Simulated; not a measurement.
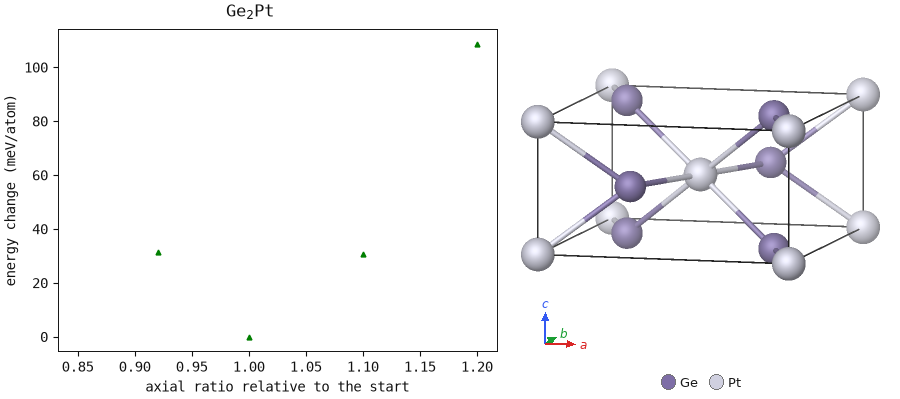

The plot gives the computed energy change against relative axial ratio for Ge₂Pt, space group Pnnm (No. 58). The cell is drawn beside the plot.

Starting cell:
```yaml
crystal:
  lattice:
    - [5.82482, 0.00000, 0.00000]
    - [0.00000, 6.27297, 0.00000]
    - [0.00000, 0.00000, 2.99810]
  atoms:
    - { symbol: Ge, position: [0.16929, 0.62766, 0.00000] }
    - { symbol: Ge, position: [0.83071, 0.37234, 0.00000] }
    - { symbol: Ge, position: [0.33071, 0.12766, 0.50000] }
    - { symbol: Ge, position: [0.66929, 0.87234, 0.50000] }
    - { symbol: Pt, position: [0.00000, 0.00000, 0.00000] }
    - { symbol: Pt, position: [0.50000, 0.50000, 0.50000] }
```

Method: deformation of a crystal at fixed volume, lengths along the axis scaled against those across it, fractional coordinates fixed, by plane-wave density functional theory with PAW datasets, free energies less that of the undisturbed cell; scalar-relativistic. Level: PBE, no spin polarisation.

```csv
setting,value
wave cutoff,420 eV
k mesh,10×8×18
occupations,Gaussian
smearing width,0.15 eV
k shift,"(0, 0, 0) (mesh steps)"
start,relaxed
path,axial
axis direction,"(0, 0, 1) (Cartesian unit vector)"
```

The point at relative axial ratio 0.85 is left out of the plot. What does the calculation give there?

```json
{"axial ratio relative to the start": "0.85", "energy change (meV/atom)": "134"}
```

Keep in mind: the atomic fractions, and in a volume scan the shape, are frozen while scaling, which makes layered, chain and framework solids too stiff.

Cost: 5 of the runs behind this (PBE single point; inputs of 6 atoms) needed 25 to 33 s of wall time each (median 25 s), on one thread of AMD EPYC 9R45 (Zen 5). Launch command: `dft run input.yaml --threads 1 --pin off --max-ram 2560MiB --backend cpu --events-out ev --progress --plain --runs-dir out`. The hosts were shared, so the times are rough. The program was a development build.
